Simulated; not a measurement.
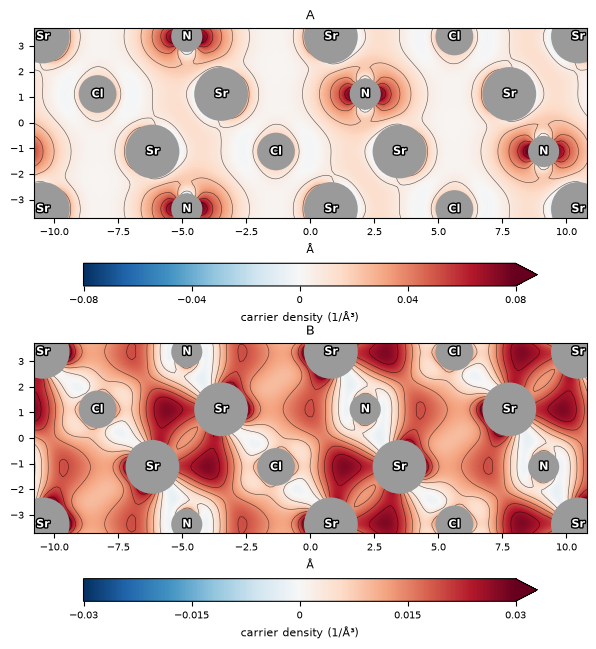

Sr₂NCl, doped once with holes and once with electrons (0.25 e in the calculation's cell of 4 atoms, uniform background, atoms fixed). Each panel shows the carrier's density (positive where it sits) on the (110) plane of the conventional cell; grey discs cover the cores. Cores are masked to 1.0 Å (Sr), 0.6 Å (N) and 0.7 Å (Cl). This is very heavy doping.

Space group R-3m.

Method: DFT PBE, scalar-relativistic, plane waves, PAW.

> Which panel shows the hole and which the electron?

A is the hole: outside the cores it is densest 0.7 Å from a nitrogen nucleus; it divides as N about 45 %, Sr about 40 % and Cl about 15 %. B is the electron: outside the cores it is densest 2.0 Å from a strontium nucleus and 2.3 Å from a nitrogen one; it divides as Sr about 50 %, Cl about 30 % and N about 20 %. Shares are sums over atomic cells sized by the Bader volumes, which fill 40 % (Sr), 25 % (N) and 35 % (Cl) of the cell, so only an excess over these marks a preference; they are shares of the net change, screening included, and the band-edge orbitals themselves can be more concentrated.

Time and hardware: 3 timed runs behind this (inputs of 4 atoms) took 40 to 41 s of wall time each, on one thread of Arm Neoverse V1. Launch command: `dft run input.yaml --threads 1 --pin off --max-ram 2560MiB --backend cpu --events-out ev --progress --plain --runs-dir out`. The hosts were shared with other jobs. The program was a development build.
